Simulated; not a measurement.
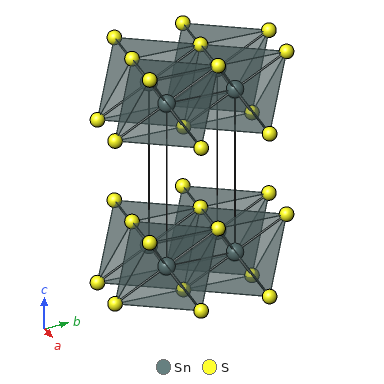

System: substitution (removed Sn, added Zn) in SnS₂. The picture shows the cell.

Starting cell:
```yaml
crystal:
  lattice:
    - [3.70310, 0.00000, 0.00000]
    - [-1.85160, 3.20700, 0.00000]
    - [0.00000, 0.00000, 6.82770]
  atoms:
    - { symbol: Sn, position: [0.00000, 0.00000, 0.00000] }
    - { symbol: S, position: [0.33333, 0.66667, 0.21640] }
    - { symbol: S, position: [0.66667, 0.33333, 0.78360] }
```

Computed with an electronic-structure code: charge states of a point defect in a periodic supercell, each relaxed, energies over the elements' standard states with the Fermi level at the host's valence band top, point-charge and potential alignment terms added, no band filling term, levels over that top; plane waves with PAW datasets; energies extrapolated to zero smearing. Level: PBE, allowed.

- host atoms in supercell: 48
- wave cutoff: 420 eV
- k mesh: 2×2×2
- occupations: Gaussian
- smearing width: 0.01 eV
- k shift: (0.5, 0.5, 0.5) (mesh steps)
- start displacement: 0 Å
- defect kind: substitution
- removed element: Sn
- added element: Zn
- defect place: (0, 0, 0) (fraction of the host cell vector)
- host gap: 1.53 eV
- static dielectric xx yy zz: (16.68, 16.68, 3.66)

What does the calculation give for the formation energy of each charge state against the Fermi level?

The stable charge changes at 0.39 eV (0/−1) and 1.03 eV (−1/−2) above the valence band top. Of the charges run, the lowest is 0 at the valence band top, −1 at mid-gap and −2 at the conduction band bottom, 1.53 eV higher. With the Fermi level at mid-gap the formation energy is 1.9 eV against the elements' standard states.

```
charge  formation energy with the Fermi level at the valence band top (eV)
     0                                                                2.27
    -1                                                                2.66
    -2                                                                3.69
```

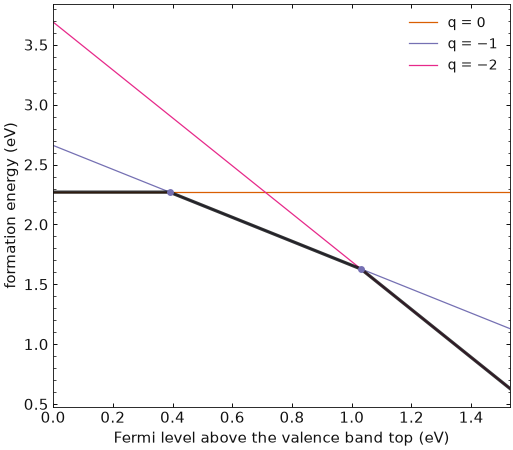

The thick line follows the lowest charge state; the axis spans the host's computed gap.

Note: charged cell in a neutralising background; coarse k mesh; narrow smearing for a metal; small supercell; symmetry that the supercell leaves at the site kept.

Wall-clock times with 48 atoms in the input: PBE single point, 53 s; PBE relaxation (3 runs), 3.1 to 9.2 min each. They ran on 4 threads of Arm Neoverse V1. Launch command: `dft run input.yaml --threads 4 --pin off --max-ram 6144MiB --backend cpu --events-out ev --progress --plain --runs-dir out`. Each time covers all that its run computed. The machines were shared, so the times are rough. The program was a development build.
